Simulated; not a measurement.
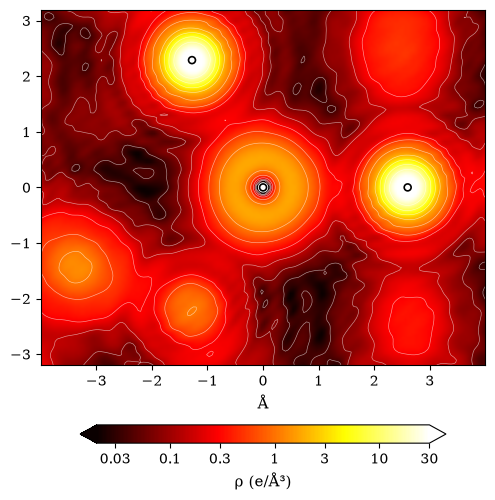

A point defect in ZnSe2, in a 48-site supercell (relaxed): valence pseudo-density, on a plane through the defect site (centre) and two of its neighbours; periodic copies of the defect may show near the edges. Circles mark nuclei.

Host space group Pa-3; k mesh 1×1×1 (Γ alone, too coarse to place levels well against the band edges), Gaussian smearing of 0.05 eV; spin-polarised. The host cell comes from a database of computed structures, not from a measurement. The defect started at one place with small seeded moments; other sites and spin states weren't tried.

Level of theory: DFT PBE, scalar-relativistic, plane waves, PAW.

Q: Which defect is it: Cl on a selenium site, interstitial Li or interstitial H?

A: Cl on a selenium site: the site holds an atom whose density differs from that of its host twins. Counted by group (filled d shells left out), the cell holds 1 valence electron more than the perfect one, and no moment. The electron count is odd, yet no moment remains: both spins share partly filled bands (by smearing, or filled at some k-points only), which isn't shown to be the ground state.

Time and hardware: 3 timed runs behind this (inputs of 48 atoms) took 7.3 s to 1.9 min of wall time each, on 8 threads of Arm Neoverse V1. Launch command: `dft run input.yaml --threads 8 --pin off --max-ram 16384MiB --backend cpu --events-out ev --progress --plain --runs-dir out`. The machines were shared, so the times are rough. The program was a development build.
